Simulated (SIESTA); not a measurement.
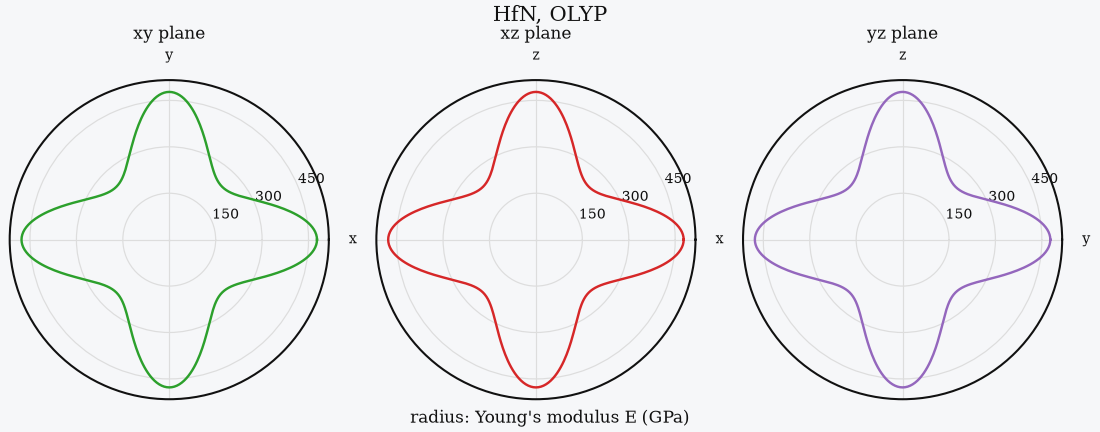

The plot gives the computed Young's modulus as a function of direction in the xy, xz and yz planes for HfN, space group Fm-3m (No. 225).

Structure:
```xyz
2
Lattice="0.0000 2.2727 2.2727 2.2727 0.0000 2.2727 2.2727 2.2727 0.0000" Properties=species:S:1:pos:R:3 pbc="T T T"
Hf    0.0000    0.0000    0.0000
N     2.2727    2.2727    2.2727
```

Calculation (SIESTA 5.4.2): DFT in numerical atomic orbitals with pseudopotentials, no spin polarisation; elastic constants in Voigt order on the axes of the given cell. Level: OLYP.

- k mesh: 8×8×8
- occupations: Fermi–Dirac
- smearing width: 0.05 eV
- potentials: PseudoDojo 0.4 standard NC
- program settings: basis SZP, mesh cutoff 800 Ry

> Between which limits does E lie over all directions?

Over all directions E runs from 208 to 477 GPa, a ratio of 2.3.

> What is E along the Cartesian axes and along their diagonal?

E is 477 GPa along x, y and z alike, and 208 GPa along the body diagonal x + y + z.

Limits of the calculation: short basis over semicore shells.

Run time: the OLYP elastic-constant run behind this (2 atoms in its input) needed 10 min of wall time on one thread of Arm Neoverse V2. The host was shared with other jobs, which can slow a run.
